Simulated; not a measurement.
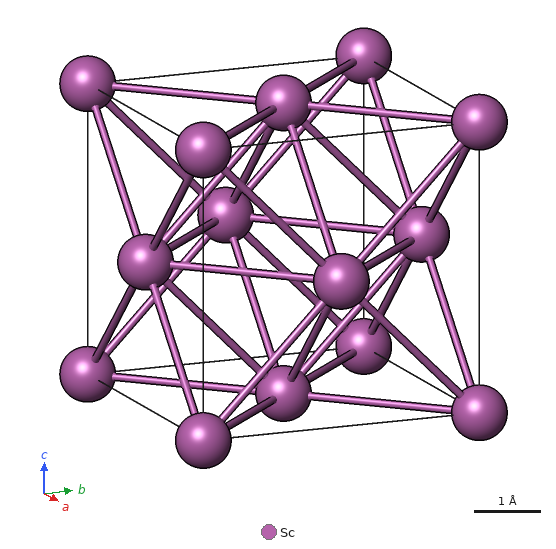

The figure gives a ball-and-stick picture of the atoms, viewed slightly off an axis. Atoms at the boundary of the conventional unit cell (the box) are drawn once for each face, edge or corner they touch.

Bond cut-offs: Sc–Sc up to 3.60 Å (cut-off distances).

> Give the number of atoms in the outlined cell.

4 (scandium), counting shared atoms by their share.

> Identify the Bravais lattice.

Face-centred cubic.

> What is the Hermann-Mauguin symbol of the space group?

Fm-3m (No. 225), with Sc on 4a.

> Identify the structure type.

Face-centred cubic (Cu type).

> Describe the bonded network.

The bonds build a three-dimensional framework.

Its origin is a structure as deposited in the Crystallography Open Database. Earlier steps of the study may have refined or changed the cell and positions. A calculation with the program used it as input.

At this level of theory the cell isn't at rest (compressed, at 4 GPa), so its distances can differ from those at equilibrium, the more so the softer the solid.

Run time: the run behind this needed 1.2 s (wall time) on 2 threads of Arm Neoverse V1, with a peak memory of 0.33 GiB. Command: `dft run input.yaml --threads 2 --pin off --max-ram 5120MiB --backend cpu --events-out ev --progress --plain --runs-dir out`. The host was shared, so the time is rough. The program was a development build.
